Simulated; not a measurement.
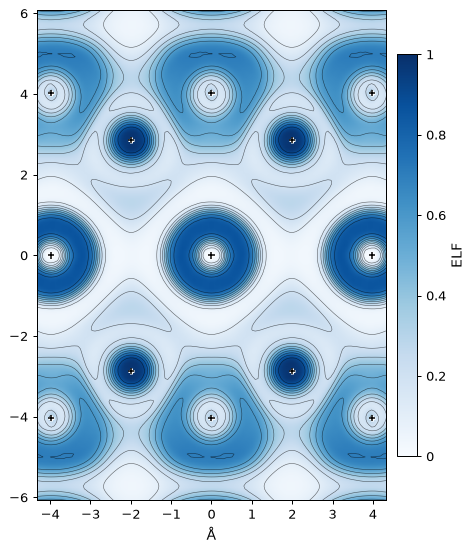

The ELF on a plane through atoms (crosses mark nuclei in the plane).

Method: Kohn-Sham DFT of a periodic cell, PBE, built-in PAW.

Candidates:
A. SrCo$_{2}$As$_{2}$, a = 3.98 Å, b = 3.98 Å, c = 11.45 Å, α = 90.00°, β = 90.00°, γ = 90.00°. Space group I4/mmm; a cell that goes back to a database of computed crystals (as listed there, or changed since), not necessarily the ambient phase; not relaxed (largest force 0.5 eV/Å); computed pressure about 2 GPa in this cell; spin-polarised.
B. Cu, a = 3.62 Å, b = 3.62 Å, c = 3.62 Å, α = 90.00°, β = 90.00°, γ = 90.00°. Space group Fm-3m.

> Which candidate gave the map?

Candidate A: SrCo$_{2}$As$_{2}$ on the (010) plane of the conventional cell, which holds Sr, As and Co. Co–As (2.30 Å): the ELF is about 0.45 at the midpoint. Sr–Co (3.49 Å): the ELF is about 0.10 at the midpoint; no shared electron pair shows on this line.

Wall time of the runs: PBE single point, 0.44 s; PBE band structure (5 atoms), 26 s. They ran on 2 threads of Intel Xeon 6975P-C (Granite Rapids). This isn't a like-for-like benchmark. The hosts were shared with other jobs. The program was a development build.
